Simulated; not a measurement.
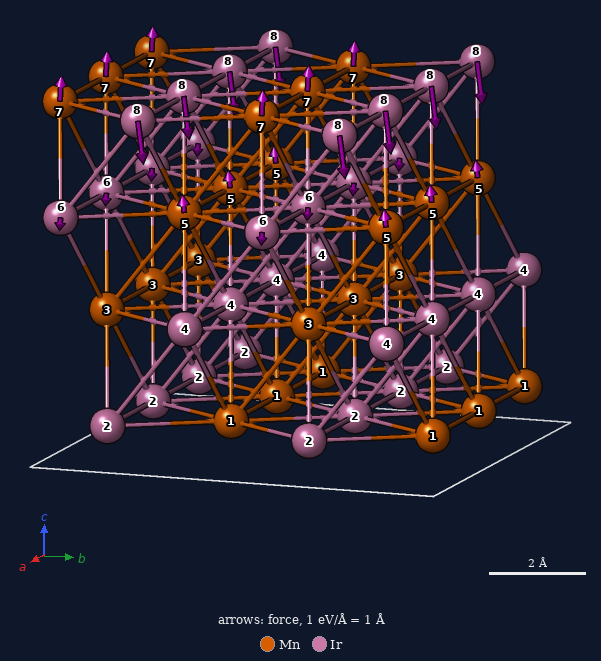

Starting geometry of a slab of composition MnIr (cut from the P4/mmm phase) with the computed forces as purple arrows. The picture is a ball-and-stick view of the 3 × 2 repeat of the cell, outlined in the plane, without the vacuum, seen slightly off an axis.

Case: clean slab, lower half held. The slab is the (1 0 1) face of MnIr. 4 atoms are held fixed.

These are results of an electronic-structure code, DFT PBE, scalar-relativistic, plane waves, PAW, not measurements.

Input file:
```yaml
crystal:
  lattice:
    - [2.781668964, 0.0, 0.0]
    - [0.0, 4.490552909, 0.0]
    - [0.0, 0.0, 23.5511376845]
  atoms:
    - { symbol: Mn, position: [0.5, 0.8837171891, 0.3609167469], spin: 3.14 }
    - { symbol: Ir, position: [0.0, 0.3837171891, 0.3609167469] }
    - { symbol: Mn, position: [0.5, 0.2674343783, 0.4536389156], spin: 3.14 }
    - { symbol: Ir, position: [0.0, 0.7674343783, 0.4536389156] }
    - { symbol: Mn, position: [0.5, 0.6511515674, 0.5463610844], spin: 3.14 }
    - { symbol: Ir, position: [0.0, 0.1511515674, 0.5463610844] }
    - { symbol: Mn, position: [0.5, 0.0348687566, 0.6390832531], spin: 3.14 }
    - { symbol: Ir, position: [0.0, 0.5348687566, 0.6390832531] }
basis:
  ecutwfc: 420
kpoints:
  mp_grid: { grid: [10, 7, 1] }
hamiltonian:
  xc: pbe
scf:
  occupations: { method: gaussian, width: 0.1 }
output:
  forces: true
  eigenvalues: true
  populations: true
  write_density: true
  write_potential: true
  elf: true
  volumetric_format: npy
magnetization:
  spin_polarized: true
relax:
  adjacent_minimum: "off"
  f_tol: 0.03
  max_steps: 70
  constraints: [{ sites: [0, 1, 2, 3] }]
efield:
  axis: 3
  dipole_correction: true
  ramp_width: 0.04
```

Launched with:
```bash
dft run input.yaml --threads 2 --pin off --max-ram 5120MiB --backend cpu --events-out ev --progress --plain --runs-dir out
```

> What follows when this structure is relaxed?

It isn't relaxed: the largest force vector, on Ir8, is 0.95 eV/Å. The final displacements follow the starting forces only in part (cosine between the two patterns 0.40). The energy falls by 0.124 eV per cell of the calculation in 4 geometry steps. Largest force component left free by the constraints: 0.94 eV/Å at the start, 0.015 eV/Å at the end. The atom that moves furthest is Ir8 (0.35 Å at 65° to the normal (−c side)). Largest moves by element: Ir 0.35 Å, Mn 0.33 Å. The cell doesn't change. Near-neighbour distances that change, for instance: Mn5–Mn7 2.782 → 3.040 Å, Mn5–Ir8 2.641 → 2.503 Å, Ir6–Ir8 2.782 → 2.863 Å, Ir6–Mn7 2.641 → 2.704 Å. The run may lie on a higher electronic state than the lowest, so the end point isn't shown to be the ground-state structure. Cost: 4.9 min on 2 threads of Intel(R) Xeon(R) 6975P-C (Granite Rapids), with other jobs on the host, peak memory 1.2 GiB.
